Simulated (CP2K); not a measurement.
# Run report: CsH, geometry relaxation (part 1 of 3)

- system: CsH (Fm-3m, 2 atoms in the cell)
- method: DFT, PBE, Gaussian and plane waves, basis DZVP-MOLOPT-SR-GTH, GTH potentials (CP2K 2026.2)

The structure derives from an entry of the Crystallography Open Database. The geometry comes from this level: r2SCAN.

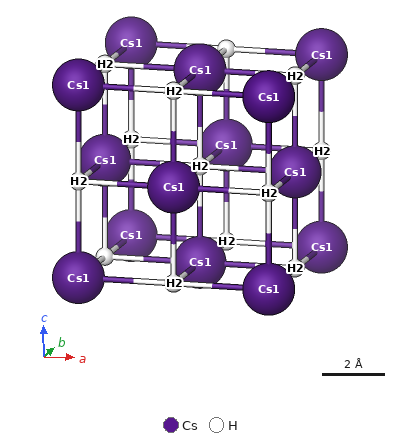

Figure 1. The starting structure (ball-and-stick view of the cell 4 times as large as that of the calculation, set on its symmetry axes, seen slightly off an axis; atoms are numbered from 1 in the order of the input). Near neighbours in the crystal (not all of them lie inside the picture): Cs has 6 H at 3.19 Å; H has 6 Cs at 3.19 Å.

**Input**
```
&GLOBAL
 PROJECT run
 RUN_TYPE CELL_OPT
 PRINT_LEVEL LOW
&END GLOBAL
&MOTION
 &CELL_OPT
  OPTIMIZER BFGS
  KEEP_SPACE_GROUP T
  KEEP_SYMMETRY F
  EXTERNAL_PRESSURE [bar] 0.0
  PRESSURE_TOLERANCE [bar] 300
  MAX_FORCE 3e-4
  MAX_ITER 30
 &END CELL_OPT
 &PRINT
  &CELL
  &END CELL
  &FORCES
  &END FORCES
  &STRESS
  &END STRESS
 &END PRINT
&END MOTION
&FORCE_EVAL
 METHOD QS
 STRESS_TENSOR ANALYTICAL
 &DFT
  BASIS_SET_FILE_NAME BASIS_MOLOPT
  POTENTIAL_FILE_NAME GTH_POTENTIALS
  &QS
   EXTRAPOLATION USE_GUESS
  &END QS
  &MGRID
   CUTOFF 280
   REL_CUTOFF 50
  &END MGRID
  &XC
   &XC_FUNCTIONAL PBE
   &END XC_FUNCTIONAL
  &END XC
  &KPOINTS
   SCHEME MONKHORST-PACK 5 5 5
   SYMMETRY F
   FULL_GRID F
  &END KPOINTS
  &SCF
   ADDED_MOS 8
   EPS_SCF 1e-6
   MAX_SCF 80
   &DIAGONALIZATION
   &END DIAGONALIZATION
   &MIXING
    METHOD BROYDEN_MIXING
    ALPHA 0.3
   &END MIXING
   &SMEAR
    METHOD FERMI_DIRAC
    ELECTRONIC_TEMPERATURE [K] 232
   &END SMEAR
   &PRINT
    &ITERATION_INFO
    &END ITERATION_INFO
   &END PRINT
  &END SCF
 &END DFT
 &SUBSYS
  &CELL
   A 4.51021154 0.00000000 0.00000000
   B 2.25510577 3.90595777 0.00000000
   C 2.25510577 1.30198592 3.68257230
  &END CELL
  &COORD
   SCALED
   Cs -0.00000000 0.00000000 0.00000000
   H 0.50000000 0.50000000 0.50000000
  &END COORD
  &KIND Cs
   BASIS_SET DZVP-MOLOPT-SR-GTH
   POTENTIAL GTH-PBE
  &END KIND
  &KIND H
   BASIS_SET DZVP-MOLOPT-SR-GTH
   POTENTIAL GTH-PBE
  &END KIND
 &END SUBSYS
 &PRINT
  &STRESS_TENSOR
  &END STRESS_TENSOR
  &FORCES
  &END FORCES
 &END PRINT
&END FORCE_EVAL
```

Machine: 2 threads of Intel Xeon (Sapphire Rapids), 64 GiB of memory available, shared host.

Launched with:
```bash
cp2k.psmp -i run.inp
```

**Log**
```
CP2K| version string:                                       CP2K version 2026.2
 CP2K|            td4 dftd4_v4_2 s_dftd3 mctc-lib tblite sirius libvori libbqb l
 CP2K|            libvdwxc hdf5 trexio greenx
 CP2K| Input file name                                                   run.inp

 GLOBAL| Force Environment number                                              1
 GLOBAL| Cholesky decomposition library                                ScaLAPACK
 GLOBAL| Direct generalized diagonalization requested                          F
 GLOBAL| Matrix multiplication library                                 ScaLAPACK

 GENERATE| WARNING:: No connections detected for Hydrogen - Atom Nr:         2 !
 GENERATE|  Preliminary Number of Bonds generated:                             0
 GENERATE|  Achieved consistency in connectivity generation.

 *******************************************************************************
 *******************************************************************************
 **                                                                           **
 **     #####                         ##              ##                      **
 **    ##   ##            ##          ##              ##                      **
 **   ##     ##                       ##            ######                    **
 **   ##     ##  ##   ##  ##   #####  ##  ##   ####   ##    #####    #####    **
 **   ##     ##  ##   ##  ##  ##      ## ##   ##      ##   ##   ##  ##   ##   **
 **   ##  ## ##  ##   ##  ##  ##      ####     ###    ##   ######   ######    **
 **    ##  ###   ##   ##  ##  ##      ## ##      ##   ##   ##       ##        **
 **     #######   #####   ##   #####  ##  ##  ####    ##    #####   ##        **
 **           ##                                                    ##        **
 **                                                                           **
 **                                                ... make the atoms dance   **
 **                                                                           **
 **                      J. Chem. Phys. 152, 194103 (2020)                    **
 **                                                                           **
 *******************************************************************************

 TOTAL NUMBERS AND MAXIMUM NUMBERS

  Total number of            - Atomic kinds:                                   2
                             - Atoms:                                          2
                             - Shell sets:                                     2
                             - Shells:                                         9
                             - Primitive Cartesian functions:                 11
                             - Cartesian basis functions:                     20
                             - Spherical basis functions:                     19

  Maximum angular momentum of- Orbital basis functions:                        2
                             - Local part of the GTH pseudopotential:          2
                             - Non-local part of the GTH pseudopotential:      3

 SCF PARAMETERS         Density guess:                                    ATOMIC
                        --------------------------------------------------------
                        max_scf:                                              80
                        max_scf_history:                                       0
                        max_diis:                                              4
                        --------------------------------------------------------
                        eps_scf:                                        1.00E-06
                        eps_scf_history:                                0.00E+00
                        eps_diis:                                       1.00E-01
                        eps_eigval:                                     1.00E-05
                        --------------------------------------------------------
                        level_shift [a.u.]:                             0.000000
                        added MOs                                         8    0
                        --------------------------------------------------------
                        Mixing method:                            BROYDEN_MIXING
                                                charge density mixing in g-space
                        --------------------------------------------------------
                        Smear method:                                FERMI_DIRAC
                        Electronic temperature [K]:                        232.0
                        Electronic temperature [a.u.]:                  7.35E-04
                        Accuracy threshold:                             1.00E-10
                        --------------------------------------------------------
                        No outer SCF

 CELL_OPT| Pressure tolerance [bar]:                                       300.0
 CELL_OPT| Keep volume of cell:                                               NO
 CELL_OPT| Keep angles between the cell vectors:                              NO
 CELL_OPT| Keep cell symmetry:                                                NO
 CELL_OPT| Constraint:                                                      NONE

 BFGS| Use rational function optimization for step estimation:                NO
 BFGS| Use model Hessian for initial guess:                                   NO
 BFGS| Restart Hessian:                                                       NO
 BFGS| Trust radius:                                                       0.472

 -------------------------------------------------------------------------------
 ----                   SPACE GROUP SYMMETRY INFORMATION                    ----
 -------------------------------------------------------------------------------
 SPGR| SPACE GROUP NUMBER:                                                   225
 SPGR| INTERNATIONAL SYMBOL:                                               Fm-3m
 SPGR| POINT GROUP SYMBOL:                                                  m-3m
 SPGR| SCHOENFLIES SYMBOL:                                                  Oh^5
 SPGR| NUMBER OF SYMMETRY OPERATIONS:                                         48
 SPGR| NUMBER OF UNIQUE ROTATIONS:                                            48
 SPGR| NUMBER OF REDUCED SYMMETRY OPERATIONS:                                 48
 SPGR| NUMBER OF PARTICLES AND SYMMETRIZED PARTICLES:                  2       2
 SPGR| NUMBER OF ATOMS AND SYMMETRIZED ATOMS:                          2       2
 SPGR| NUMBER OF SHELLS AND SYMMETRIZED SHELLS:                        0       0

 *******************************************************************************
 ***                     STARTING   CELL   OPTIMIZATION                      ***
 ***                                   BFGS                                  ***
 *******************************************************************************

 CELL| Volume [angstrom^3]:                                            64.874756
 CELL| Vector a [angstrom]:       4.510     0.000     0.000   |a| =     4.510212
 CELL| Vector b [angstrom]:       2.255     3.906     0.000   |b| =     4.510212
 CELL| Vector c [angstrom]:       2.255     1.302     3.683   |c| =     4.510212
 CELL| Angle (b,c), alpha [degree]:                                    60.000000
 CELL| Angle (a,c), beta  [degree]:                                    60.000000
 CELL| Angle (a,b), gamma [degree]:                                    60.000000
 CELL| Numerically orthorhombic:                                              NO
 CELL| Periodicity                                                           XYZ

 Extrapolation method: initial_guess

 Number of electrons:                                                         10
 Number of occupied orbitals:                                                  5
 Number of molecular orbitals:                                                13

 Number of orbital functions:                                                 19
 Number of independent orbital functions:                                     19

 SCF WAVEFUNCTION OPTIMIZATION

  ------------------------------------------------------------------------------
     1 NoMix/Diag. 0.30E+00    0.6     0.81641146       -20.6983916436 -2.07E+01
     2 Broy./Diag. 0.30E+00    0.9     0.05671325       -20.7676849888 -6.93E-02
     3 Broy./Diag. 0.30E+00    0.9     0.06963565       -20.7328010363  3.49E-02
     4 Broy./Diag. 0.30E+00    0.9     0.00685205       -20.7069716810  2.58E-02
     5 Broy./Diag. 0.30E+00    0.9     0.00107070       -20.7035604218  3.41E-03
     6 Broy./Diag. 0.30E+00    0.9     0.00261751       -20.7072744713 -3.71E-03
     7 Broy./Diag. 0.30E+00    0.9     0.00006522       -20.7079985944 -7.24E-04
     8 Broy./Diag. 0.30E+00    0.9     0.00012832       -20.7077922519  2.06E-04
     9 Broy./Diag. 0.30E+00    0.9     0.00000286       -20.7077375599  5.47E-05
    10 Broy./Diag. 0.30E+00    0.9     0.00000594       -20.7077373396  2.20E-07
    11 Broy./Diag. 0.30E+00    0.9     0.00000018       -20.7077383873 -1.05E-06

  *** SCF run converged in    11 steps ***

  Electronic density on regular grids:        -10.0000000000        0.0000000000
  Core density on regular grids:                9.9999999986       -0.0000000014
  Total charge density on r-space grids:       -0.0000000014
  Total charge density g-space grids:          -0.0000000014

  Overlap energy of the core charge distribution:               0.00000000000000
  Self energy of the core charge distribution:                -43.72469272495112
  Core Hamiltonian energy:                                      8.79869576452833
  Hartree energy:                                              17.77266303537847
  Exchange-correlation energy:                                 -3.55440446225333
  Electronic entropic energy:                                  -0.00000000000000
  Fermi energy:                                                 0.11934832014258

  Total energy:                                               -20.70773838729766
  Total energy (extrapolated to T->0):                        -20.70773838729766

 ENERGY| Total FORCE_EVAL ( QS ) energy [hartree]            -20.707738541515923

 FORCES| Atomic forces [hartree/bohr]
 FORCES|   Atom     x               y               z               |f|
 FORCES|      1 -3.37709048E-15 -5.17001431E-15  4.25304400E-15   7.49814453E-15
 FORCES|      2 -1.50709442E-15 -6.90039831E-17 -5.39230252E-17   1.50963665E-15
 FORCES| Sum    -4.88418490E-15 -5.23901829E-15  4.19912098E-15
 FORCES| Total atomic force                                       8.30272195E-15

 STRESS| Analytical stress tensor [bar]
 STRESS|                        x                   y                   z
 STRESS|      x        8.71596830576E+03   4.94020443034E+00   3.49325274594E+00
 STRESS|      y        4.94020443034E+00   8.71020761828E+03   2.01064677849E+00
 STRESS|      z        3.49325274594E+00   2.01064677849E+00   8.70885668423E+03
 STRESS| 1/3 Trace                                             8.71167753609E+03
 STRESS| Determinant                                           6.61157700585E+11

 STRESS| Eigenvectors and eigenvalues of the analytical stress tensor [bar]
 STRESS|                        1                   2                   3
 STRESS| Eigenvalues   8.70736924059E+03   8.70742899991E+03   8.72023436776E+03
 STRESS|      x          -0.482826475384     -0.314542624006      0.817276900660
 STRESS|      y           0.874396934356     -0.121956505113      0.469634551593
 STRESS|      z          -0.048047849668      0.941376411721      0.333918935669

 SPGR STRESS| Symmetrized stress tensor [GPa]
 SPGR STRESS|                        x                   y                   z
 SPGR STRESS|      x        8.71167753884E-01   6.23522253526E-18  -5.82971523776E-18
 SPGR STRESS|      y        8.40692880825E-18   8.71167753848E-01  -7.88550054676E-10
 SPGR STRESS|      z       -6.42726665239E-18  -7.88550053638E-10   8.71167753094E-01
 SPGR STRESS| 1/3 Trace                                             8.71167753609E-01
 SPGR STRESS| Determinant                                           6.61158178834E-01

 SPGR STRESS| Eigenvectors and eigenvalues of the symmetrized stress tensor [GPa]
 SPGR STRESS|                        1                   2                   3
 SPGR STRESS| Eigenvalues   8.71167752597E-01   8.71167753884E-01   8.71167754345E-01
 SPGR STRESS|      x           0.000000059373      1.000000000000     -0.000000239589
 SPGR STRESS|      y           0.533222229146      0.000000171027      0.845975209060
 SPGR STRESS|      z           0.845975209060     -0.000000177982     -0.533222229146

 OPT| **************************************************************************
 OPT| Step number                                                              0
 OPT| Optimization method                                                   BFGS
 OPT| Total energy [hartree]                                      -20.7077385415
 OPT| Internal pressure [bar]                                    8711.6775360866
 OPT| Used time [s]                                                       11.972
 OPT| **************************************************************************
 OPT| Estimated peak process memory [MiB]                                    275

 --------------------------
 OPTIMIZATION STEP:      1
 --------------------------

 CELL| Volume [angstrom^3]:                                            64.919145
 CELL| Vector a [angstrom]:       4.511     0.000     0.000   |a| =     4.511016
 CELL| Vector b [angstrom]:       2.255     3.907     0.000   |b| =     4.511016
 CELL| Vector c [angstrom]:       2.255     1.302     3.684   |c| =     4.511016
 CELL| Angle (b,c), alpha [degree]:                                    60.007869
 CELL| Angle (a,c), beta  [degree]:                                    60.005902
 CELL| Angle (a,b), gamma [degree]:                                    60.005902
 CELL| Numerically orthorhombic:                                              NO
 CELL| Periodicity                                                           XYZ

 Extrapolation method: initial_guess

 Number of electrons:                                                         10
 Number of occupied orbitals:                                                  5
 Number of molecular orbitals:                                                13

 Number of orbital functions:                                                 19
 Number of independent orbital functions:                                     19

 SCF WAVEFUNCTION OPTIMIZATION

  ------------------------------------------------------------------------------
     1 Broy./Diag. 0.30E+00    0.6     0.81671876       -20.6982036504 -2.07E+01
     2 Broy./Diag. 0.30E+00    0.9     0.05667593       -20.7677099001 -6.95E-02
     3 Broy./Diag. 0.30E+00    0.9     0.06961286       -20.7328082104  3.49E-02
     4 Broy./Diag. 0.30E+00    0.9     0.00686091       -20.7069816055  2.58E-02
     5 Broy./Diag. 0.30E+00    0.9     0.00107229       -20.7035669451  3.41E-03
     6 Broy./Diag. 0.30E+00    0.9     0.00261664       -20.7072831005 -3.72E-03
     7 Broy./Diag. 0.30E+00    0.9     0.00006525       -20.7080074665 -7.24E-04
     8 Broy./Diag. 0.30E+00    0.9     0.00012825       -20.7078010673  2.06E-04
     9 Broy./Diag. 0.30E+00    0.9     0.00000285       -20.7077463606  5.47E-05
    10 Broy./Diag. 0.30E+00    0.9     0.00000595       -20.7077461483  2.12E-07
    11 Broy./Diag. 0.30E+00    0.9     0.00000018       -20.7077471963 -1.05E-06

  *** SCF run converged in    11 steps ***

  Electronic density on regular grids:        -10.0000000000        0.0000000000
  Core density on regular grids:                9.9999999986       -0.0000000014
  Total charge density on r-space grids:       -0.0000000014
  Total charge density g-space grids:          -0.0000000014
```

Cost: the PBE relaxation behind this (2 atoms in its input) took 69 s on 2 threads of Intel Xeon Platinum 8488C (Sapphire Rapids). The machine was shared with other jobs.
